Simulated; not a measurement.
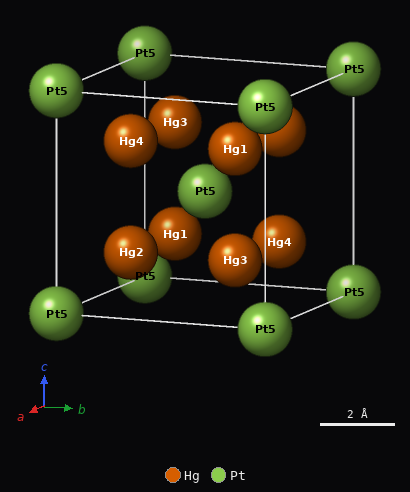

**Figure 1.** The input geometry of the first run (spheres-only view of the cell 2 times as large as that of the calculation, set on its symmetry axes, seen slightly off an axis; atoms are numbered from 1 in the order of the input). An atom can appear more than once, as a periodic image.

## Two runs on Hg4Pt

System: Hg4Pt (Im-3m, 5 atoms in the cell).
Method of the first run: DFT r2SCAN, scalar-relativistic, plane waves, PAW, no spin polarisation.

The structure derives from an entry of the Crystallography Open Database. Text and figures count atoms from 1; the logs count them from 0 in places.

**The input, the first run**
```yaml
crystal:
  lattice:
    - [-3.093, 3.093, 3.093]
    - [3.093, -3.093, 3.093]
    - [3.093, 3.093, -3.093]
  atoms:
    - { symbol: Hg, position: [0.5, 0.5, 0.5] }
    - { symbol: Hg, position: [0.5, 0.0, 0.0] }
    - { symbol: Hg, position: [0.0, 0.0, 0.5] }
    - { symbol: Hg, position: [0.0, 0.5, 0.0] }
    - { symbol: Pt, position: [0.0, 0.0, 0.0] }
basis:
  ecutwfc: 500
kpoints:
  mp_grid: { grid: [4, 4, 4] }
hamiltonian:
  xc: r2scan
scf:
  occupations: { method: gaussian, width: 0.1 }
output:
  forces: true
  stress: true
  eigenvalues: true
```

Command:
```bash
dft run input.yaml --threads 1 --pin off --max-ram 2560MiB --backend cpu --events-out ev --progress --plain --runs-dir out
```

Hardware: 1 thread of Arm Neoverse V1, 24 GiB of memory available, shared host.

**Output, shortened to warnings, some set-up lines, iterations and results (the first run)**
```
Basis set: ecut = 500 eV, 3043 PW (Γ), exchange–correlation on 160×160×160 points (64 copies of the dense FFT grid, shifted against one another)
Symmetry: 48 space group operations
k-points: 8 of 64
Initial density: superposition of atomic densities (neutral atoms: chi_scale 0, normalization atom), corrected by the library's trained network
[...]
SCF iter   1: F=—  HF=-67848.667791 eV  |F-HF|=—  |Δ(HF+E_count)|=         —  Δρ=8.81e-3  dr2=8.35e-2  dr2_τ=5.43e-2  ethr=1.77e-3  ⟨swp⟩=6.2  Hψ=1603  notcnv=0  defer=5
SCF iter   2: F=—  HF=-67848.678144 eV  |F-HF|=—  |Δ(HF+E_count)|=   1.04e-2  Δρ=7.68e-3  dr2=6.08e-2  dr2_τ=8.11e-3  ethr=8.52e-5  ⟨swp⟩=2.0  Hψ=920  notcnv=0  defer=32
SCF iter   3: F=—  HF=-67848.659225 eV  |F-HF|=—  |Δ(HF+E_count)|=   1.89e-2  Δρ=1.01e-3  dr2=1.94e-3  dr2_τ=1.10e-4  ethr=6.21e-5  ⟨swp⟩=2.1  Hψ=756  notcnv=0  defer=16
SCF iter   4: F=—  HF=-67848.659171 eV  |F-HF|=—  |Δ(HF+E_count)|=   5.38e-5  Δρ=2.95e-4  dr2=2.25e-4  dr2_τ=5.64e-6  ethr=1.98e-6  ⟨swp⟩=2.0  Hψ=647  notcnv=0  defer=16
SCF iter   5: F=—  HF=-67848.659191 eV  |F-HF|=—  |Δ(HF+E_count)|=   2.03e-5  Δρ=2.15e-4  dr2=6.30e-5  dr2_τ=1.14e-5  ethr=2.29e-7  ⟨swp⟩=2.0  Hψ=675  notcnv=0  defer=16
SCF iter   6: F=—  HF=-67848.659212 eV  |F-HF|=—  |Δ(HF+E_count)|=   2.07e-5  Δρ=5.28e-5  dr2=3.41e-6  dr2_τ=6.91e-7  ethr=6.43e-8  ⟨swp⟩=2.1  Hψ=726  notcnv=0  defer=16
SCF iter   7: F=—  HF=-67848.659214 eV  |F-HF|=—  |Δ(HF+E_count)|=   1.87e-6  Δρ=1.32e-5  dr2=1.46e-7  dr2_τ=9.11e-9  ethr=3.48e-9  ⟨swp⟩=2.0  Hψ=675  notcnv=0  defer=16
SCF iter   8: F=-67848.659214 eV  HF=-67848.659214 eV  |F-HF|=3.45e-9  |Δ(HF+E_count)|=   2.85e-7  Δρ=1.75e-6  dr2=3.62e-9  dr2_τ=3.57e-10  ethr=1.02e-10  ⟨swp⟩=8.9  Hψ=1803  …
SCF 1 converged in 8 iterations: F = -67848.659214 eV  dr2 = 3.62e-9
SCF converged after 8 iterations
Free energy (F): -67848.659214 eV
Harris-Foulkes:  -67848.659214 eV  (|F-HF|=3.45e-9)
Internal energy: -67848.640693 eV  (E = F + TS)
E sigma→0 (E₀):  -67848.649954 eV
Entropy (-TS):   -0.018521 eV (-3.704 meV/atom)
Fermi energy:    14.800636 eV
--- Per-component energies (eV) ---
  E_band       = -1981.282535
  E_kinetic    = 3057.743150
  E_local      = -13336.050664  (includes V_loc(G=0)·N_el)
  E_nonlocal   = 494.581706
  E_hartree    = 5669.876858
  E_xc         = -1085.804392
  E_vxc        = -1501.254757  (∫ρ·V_xc dr)
  E_paw        = -49364.394122  (= ΣΔE_a)
  E_vpaw       = -2138.299643  (= ΣTr[D̂ρ^β])
  E_aug_tail   = 0.001634  (compensation charges beyond the density's cutoff)
  E_vtau       = 102.240016  (kinetic-family band-sum trace: ∫τ·v_τ [+ j·A + Jᵃ·Aᵃ] dr)
  E_ewald      = -13283.767658
  E_core_change = -0.827205  (= ΣΔE_core)
  E_smearing   = -0.018521  (= −TS)
  E_closure    = 0.000000  (closes the sum)
  Σ components = -67848.659214   (vs F -67848.659214, Δ=0.00e0)
--- Forces (eV/Å), atoms counted from 1 ---
  atom   1  Hg     0.00000000    -0.00000000     0.00000000
  atom   2  Hg     0.00000000    -0.00000000    -0.00000000
  atom   3  Hg     0.00000000     0.00000000     0.00000000
  atom   4  Hg     0.00000000    -0.00000000     0.00000000
  atom   5  Pt    -0.00000000     0.00000000     0.00000000
  max |Σ_I F_I| component: 1.86e-28 eV/Å
--- Stress (GPa, compression-positive) ---
        3.447313       0.000000      -0.000000
        0.000000       3.447313       0.000000
       -0.000000      -0.000000       3.447313
  P = ⅓ Tr σ = 3.4473 GPa (34.473 kbar)
```

The second run used a changed input.

**The two runs side by side**

```csv
quantity,the first run,the second run
outcome,converged,converged
free energy per atom (eV),−13569.7318,−13569.7531
"energy per atom, smearing taken to zero (eV)",−13569.7300,−13569.7525
gap on the mesh (eV),0.00,0.00
pressure (GPa),3.45,4.14
largest force (eV/Å),0.000,0.000
SCF iterations,8,8
irreducible k-points,8,29
plane waves at Γ,3043,3043
wall time (shared host),8.3 s,27 s
```

Which change of the input explains these differences?

The change (lines with − go, lines with + come):
```diff
-  mp_grid: { grid: [4, 4, 4] }
+  mp_grid: { grid: [8, 8, 8] }
+  populations: true
```

The free energy of the second run is 21.2 meV per atom lower, which measures how much it depends on this numerical setting. The pressure goes from 3.45 to 4.14 GPa. The number of SCF iterations is the same. The irreducible k-points go from 8 to 29. On the same kind of shared host the second run took about 3.2 times as long.

**Output, shortened to warnings, some set-up lines, iterations and results (the second run)**
```
Basis set: ecut = 500 eV, 3043 PW (Γ), exchange–correlation on 160×160×160 points (64 copies of the dense FFT grid, shifted against one another)
Symmetry: 48 space group operations
k-points: 29 of 512
Initial density: superposition of atomic densities (neutral atoms: chi_scale 0, normalization atom), corrected by the library's trained network
[...]
SCF iter   1: F=—  HF=-67848.788694 eV  |F-HF|=—  |Δ(HF+E_count)|=         —  Δρ=1.00e-2  dr2=1.40e-1  dr2_τ=5.50e-2  ethr=1.77e-3  ⟨swp⟩=6.3  Hψ=5872  notcnv=0  defer=16
SCF iter   2: F=—  HF=-67848.770647 eV  |F-HF|=—  |Δ(HF+E_count)|=   1.80e-2  Δρ=4.66e-3  dr2=3.24e-2  dr2_τ=3.37e-3  ethr=1.43e-4  ⟨swp⟩=2.0  Hψ=2678  notcnv=0  defer=39
SCF iter   3: F=—  HF=-67848.766331 eV  |F-HF|=—  |Δ(HF+E_count)|=   4.32e-3  Δρ=1.63e-3  dr2=7.57e-3  dr2_τ=3.49e-4  ethr=3.31e-5  ⟨swp⟩=2.1  Hψ=2113  notcnv=0  defer=39
SCF iter   4: F=—  HF=-67848.765356 eV  |F-HF|=—  |Δ(HF+E_count)|=   9.75e-4  Δρ=6.86e-4  dr2=1.11e-3  dr2_τ=1.13e-4  ethr=7.72e-6  ⟨swp⟩=1.9  Hψ=1764  notcnv=0  defer=39
SCF iter   5: F=—  HF=-67848.765240 eV  |F-HF|=—  |Δ(HF+E_count)|=   1.16e-4  Δρ=2.80e-4  dr2=1.47e-4  dr2_τ=3.56e-6  ethr=1.13e-6  ⟨swp⟩=2.5  Hψ=2215  notcnv=0  defer=39
SCF iter   6: F=—  HF=-67848.765263 eV  |F-HF|=—  |Δ(HF+E_count)|=   2.29e-5  Δρ=7.20e-5  dr2=5.10e-6  dr2_τ=2.94e-7  ethr=1.50e-7  ⟨swp⟩=2.0  Hψ=2420  notcnv=0  defer=39
SCF iter   7: F=—  HF=-67848.765265 eV  |F-HF|=—  |Δ(HF+E_count)|=   2.35e-6  Δρ=2.38e-5  dr2=6.31e-7  dr2_τ=6.13e-8  ethr=5.20e-9  ⟨swp⟩=2.0  Hψ=2447  notcnv=0  defer=42
SCF iter   8: F=-67848.765265 eV  HF=-67848.765265 eV  |F-HF|=3.29e-9  |Δ(HF+E_count)|=   1.13e-7  Δρ=3.55e-6  dr2=1.36e-8  dr2_τ=3.10e-9  ethr=1.02e-10  ⟨swp⟩=9.8  Hψ=7301  …
SCF 1 converged in 8 iterations: F = -67848.765265 eV  dr2 = 1.36e-8
SCF converged after 8 iterations
Free energy (F): -67848.765265 eV
Harris-Foulkes:  -67848.765265 eV  (|F-HF|=3.29e-9)
Internal energy: -67848.759780 eV  (E = F + TS)
E sigma→0 (E₀):  -67848.762522 eV
Entropy (-TS):   -0.005485 eV (-1.097 meV/atom)
Fermi energy:    14.683598 eV
--- Per-component energies (eV) ---
  E_band       = -1978.334853
  E_kinetic    = 3058.759899
  E_local      = -13340.430163  (includes V_loc(G=0)·N_el)
  E_nonlocal   = 494.968486
  E_hartree    = 5673.500698
  E_xc         = -1086.084475
  E_vxc        = -1501.700406  (∫ρ·V_xc dr)
  E_paw        = -49364.880996  (= ΣΔE_a)
  E_vpaw       = -2139.216029  (= ΣTr[D̂ρ^β])
  E_aug_tail   = 0.001634  (compensation charges beyond the density's cutoff)
  E_vtau       = 102.294599  (kinetic-family band-sum trace: ∫τ·v_τ [+ j·A + Jᵃ·Aᵃ] dr)
  E_ewald      = -13283.767658
  E_core_change = -0.827205  (= ΣΔE_core)
  E_smearing   = -0.005485  (= −TS)
  E_closure    = 0.000000  (closes the sum)
  Σ components = -67848.765265   (vs F -67848.765265, Δ=0.00e0)
--- Forces (eV/Å), atoms counted from 1 ---
  atom   1  Hg     0.00000000     0.00000000     0.00000000
  atom   2  Hg     0.00000000    -0.00000000    -0.00000000
  atom   3  Hg     0.00000000     0.00000000    -0.00000000
  atom   4  Hg     0.00000000    -0.00000000    -0.00000000
  atom   5  Pt    -0.00000000     0.00000000     0.00000000
  max |Σ_I F_I| component: 7.47e-29 eV/Å
--- Stress (GPa, compression-positive) ---
        4.137009       0.000000       0.000000
        0.000000       4.137009      -0.000000
       -0.000000      -0.000000       4.137009
  P = ⅓ Tr σ = 4.1370 GPa (41.370 kbar)
--- Löwdin populations: 5 sites ---
  site symbol       q [e]
     0     Hg     19.5029
     1     Hg     19.5029
     2     Hg     19.5029
     3     Hg     19.5029
     4     Pt     18.5533
  spilling = 0.014643 (of n_electrons = 98.000000)
```

For both runs: Spin–orbit coupling is left out, which matters for Hg and Pt.
